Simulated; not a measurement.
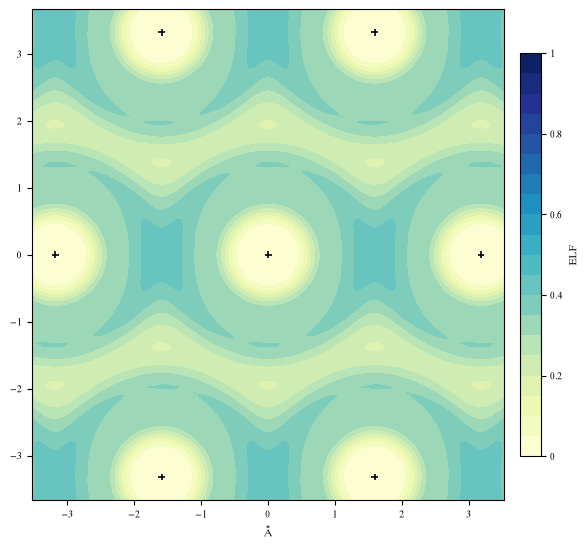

The ELF on a plane through atoms (crosses mark nuclei in the plane).

Level of theory: DFT PBEsol, scalar-relativistic, plane waves, PAW.

Candidates:
A. Co₂Ge, a = 3.95 Å, b = 3.95 Å, c = 4.86 Å, α = 90.00°, β = 90.00°, γ = 120.00°. Space group P6₃/mmc; a structure from a database of computed crystals, not necessarily the ambient phase; changed on purpose from its base cell (strain +0.000 along x and y, -0.015 along z, atoms carried along); computed pressure about 3 GPa in this cell; computed without spin polarisation.
B. Sn, a = 6.36 Å, b = 6.36 Å, c = 7.37 Å, α = 115.59°, β = 115.59°, γ = 90.00°. Space group I4/mmm; computed pressure about −4 GPa in this cell.
C. Ta₂O₅, a = 5.24 Å, b = 5.24 Å, c = 9.58 Å, α = 90.00°, β = 90.00°, γ = 90.00°. Space group I-42m; a cell that goes back to a database of computed crystals (as listed there, or changed since), not necessarily the ambient phase; not relaxed (largest force 0.7 eV/Å); computed pressure about −3 GPa in this cell.

> Which system is this?

Candidate B: Sn on the (010) plane of the calculation cell, which holds Sn. Sn–Sn (3.18 Å): the ELF is about 0.45 at the midpoint.

Time and hardware: 3 timed runs behind this (PBEsol single point; inputs of 6 to 8 atoms) took 17 to 64 s of wall time each, on 2 threads of Arm Neoverse V2. Launch command: `dft run input.yaml --threads 2 --pin off --max-ram 5120MiB --backend cpu --events-out ev --progress --plain --runs-dir out`. The hosts were shared, and the program was a development build.
